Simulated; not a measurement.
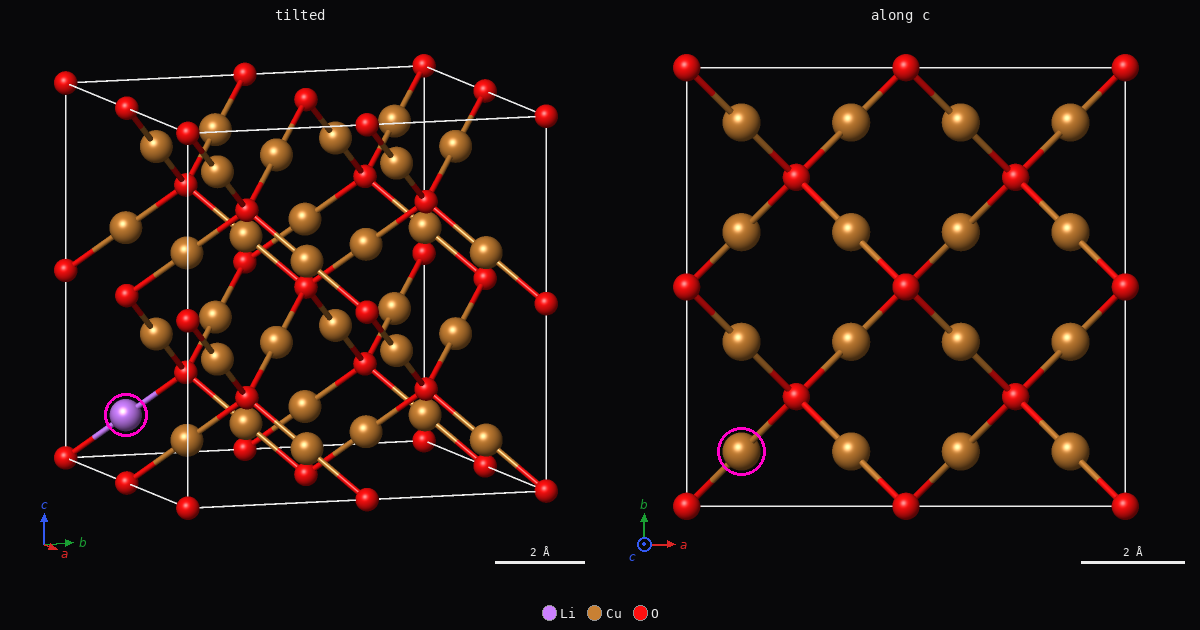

The crystal in a ball-and-stick representation, seen slightly off an axis and along the c axis. The edges of the simulation cell are marked.

Pairs joined by sticks: Cu–O up to 2.32 Å, Li–O up to 2.52 Å (cut-off distances).

The composition is LiCu₃₁O₁₆.

> Give the coordination environment of Cu.

Two O in a linear arrangement at about 1.8 Å.

> One atom is circled. What is it, and what surrounds it?

It is the only lithium atom in the cell, bonded to two O in a linear arrangement at about 1.8 Å.

> Does the bonding give isolated units, chains, sheets or a framework?

The bonds build a three-dimensional framework.

Starting structure: a structure as deposited in the Crystallography Open Database, repeated into a supercell with a point defect put in. Earlier steps of the study, as a rule a relaxation of our own, may have changed the cell and positions, so they can lie some per cent off the listed ones. An electronic-structure calculation with the program was run on it.

The run behind this (48 atoms in its input) needed 51 s on 4 threads of Arm Neoverse V2, with a peak memory of 4.1 GiB. Command: `dft run input.yaml --threads 4 --pin off --max-ram 8192MiB --backend cpu --events-out ev --progress --plain --runs-dir out`. The host was shared, so the time is rough. The program was a development build.
